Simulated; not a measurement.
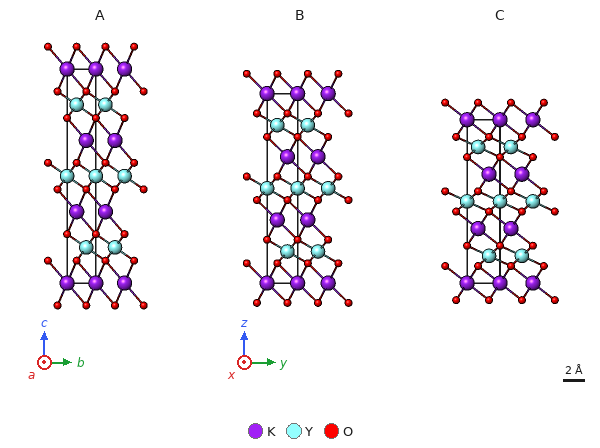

Energy scan for crystalline KYO2 (R-3m), in which the ratio of the cell's length along z to its lengths across, counted as 1 for the reference, is changed at fixed volume (a c/a path), with the atoms kept at their fractional coordinates. x, y and z are the Cartesian axes of the input. Style: ball-and-stick. Shown: the conventional cell (3 times the calculation's cell), repeated 2 × 2 × 1 with one cell outlined, along the a axis. Lengths and directions refer to the drawn axes.

All numbers below come from DFT LDA, scalar-relativistic, plane waves, PAW. Settings: plane-wave cutoff 420 eV; k-point mesh 9 × 9 × 9; occupations gaussian; smearing width 0.05 eV; no spin polarisation. Energies (free energies at the smearing named) are counted from the cell as listed in its source, which wasn't relaxed.

Order these geometries by energy, lowest first.

Lowest first: B (the relative ratio 1.00, 0.0 meV/atom), A (the relative ratio 1.20, 170.1 meV/atom), C (the relative ratio 0.80, 184.8 meV/atom). Over the whole scan: the lowest computed point lies at the relative ratio 1.00 (0.0 meV/atom). The unrelaxed reference is under a pressure of −5.4 GPa. The distortion keeps the space group R-3m. At the relative ratio 0.80 the cell of the drawing goes a 3.456 → 3.723 Å, b 3.456 → 3.723 Å, c 18.582 → 16.014 Å.

Timing: 8 of the runs behind this (LDA single point; inputs of 4 atoms) took 4.9 to 6.4 s of wall time each (median 5.2 s), on one thread (processor not recorded). The program was a development build.
